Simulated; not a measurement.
The compound is LaCuSi (space group P6_3/mmc, No. 194), taken as a calculation's input that goes back to an entry of the Crystallography Open Database (an earlier step may have relaxed or displaced it).

```cif
data_structure
_symmetry_space_group_name_H-M 'P6_3/mmc'
_symmetry_Int_Tables_number 194
_cell_length_a 4.2650
_cell_length_b 4.2650
_cell_length_c 8.1540
_cell_angle_alpha 90.000
_cell_angle_beta 90.000
_cell_angle_gamma 120.000
_cell_volume 128.45
loop_
_atom_site_label
_atom_site_type_symbol
_atom_site_symmetry_multiplicity
_atom_site_Wyckoff_symbol
_atom_site_fract_x
_atom_site_fract_y
_atom_site_fract_z
_atom_site_occupancy
La1 La 2 a 0.00000 0.00000 0.00000 1
Si1 Si 2 d 0.33333 0.66667 0.75000 1
Cu1 Cu 2 c 0.33333 0.66667 0.25000 1
```

Bonds are taken as Cu–Si below 2.8 Å; La is left out of the net, as the electropositive filling of the structure. Simplification: prune 0- and 1-connected atoms, fold 2-connected ones into links.

What net does this leave?

The result is a uninodal 3-connected, two-periodic (layers) net: Si and Cu are 3-connected nodes. It is the hcb net, known from graphene. The layers lie parallel to (001).

```
     node  links  point symbol       coordination sequence
Si and Cu      3           6^3  3 6 9 12 15 18 21 24 27 30
```

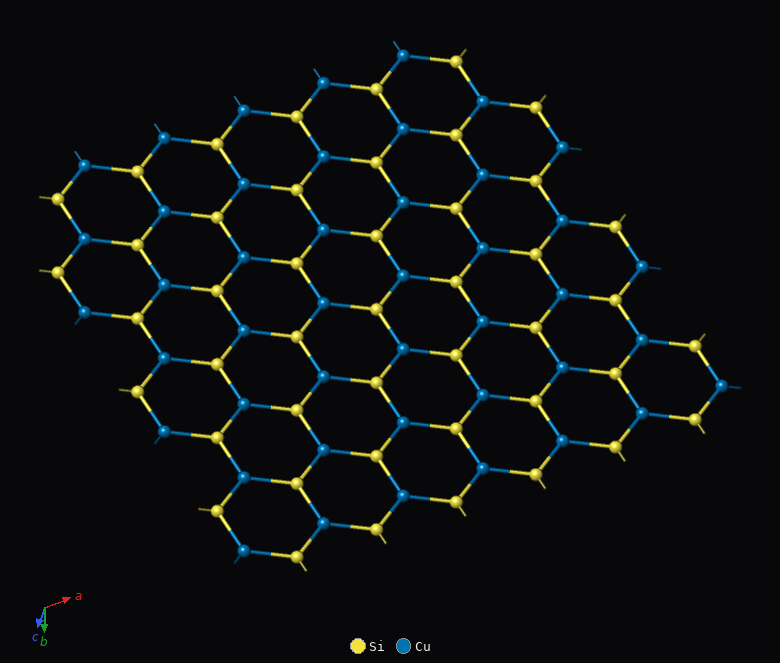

Nodes are coloured by element. One layer is drawn. Short stubs are edges that leave the cut-out.

Cost: the calculation behind this (6 atoms in its input) needed 2.7 min (wall time) on 2 threads (processor not recorded). The program was a development build.
